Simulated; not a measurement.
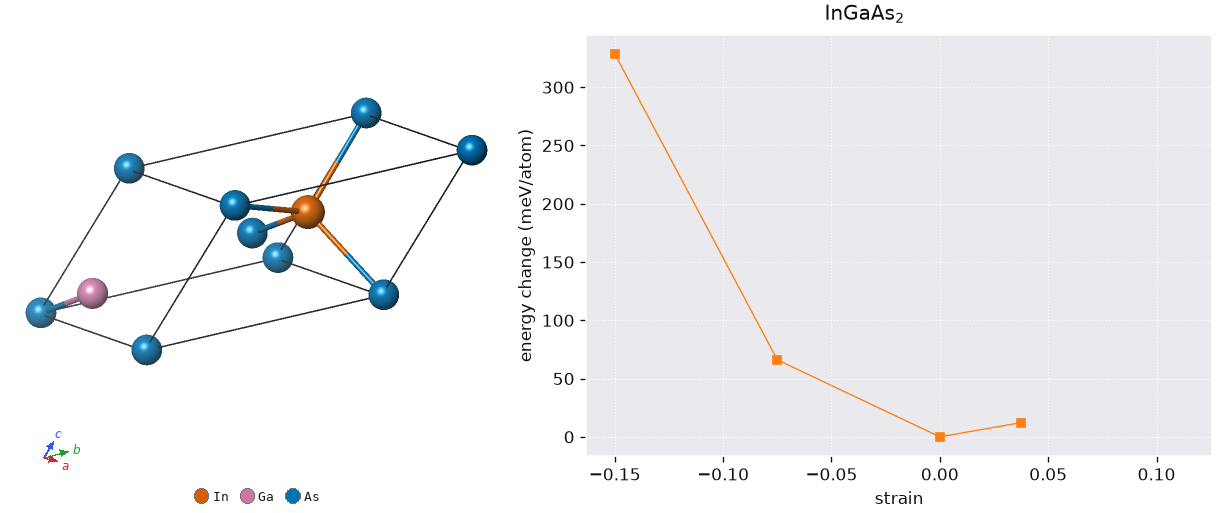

The figure shows the energy change against strain for InGaAs₂, space group R3m (No. 160). The cell is drawn beside the plot.

Structure:
```xyz
4
Lattice="2.1103 1.2184 6.9136 -2.1103 1.2184 6.9136 0.0000 -2.4367 6.9136" Properties=species:S:1:pos:R:3 pbc="T T T"
In    0.0000    0.0000   12.9527
Ga    0.0000    0.0000    2.5896
As    0.0000    0.0000    0.1065
As    0.0000    0.0000   10.2773
```

How it was computed, with an electronic-structure code: homogeneous strain of a crystal along one Voigt pattern with engineering shear, fractional coordinates fixed, by plane-wave density functional theory with PAW datasets, free energies less that of the undisturbed cell; scalar-relativistic. Level: PBE, no spin polarisation.

- wave cutoff: 420 eV
- k mesh: 12×12×12
- occupations: Gaussian
- smearing width: 0.15 eV
- k shift: (0, 0, 0) (mesh steps)
- start: relaxed
- strain pattern: (1, 0, 0, 0, 0, 0) (xx yy zz yz xz xy with engineering shear)

The point at strain 0.1125 is left out of the plot. What does the calculation give there?

```tsv
strain	energy change (meV/atom)
0.1125	89
```

Cost: 5 of the runs behind this (PBE single point; inputs of 4 atoms) took 57 s to 3.2 min of wall time each (median 2.7 min), on one thread of AMD EPYC 7R43 (Zen 3). Launch command: `dft run input.yaml --threads 1 --pin off --max-ram 2560MiB --backend cpu --events-out ev --progress --plain --runs-dir out`. The hosts were shared with other jobs. The program was a development build.
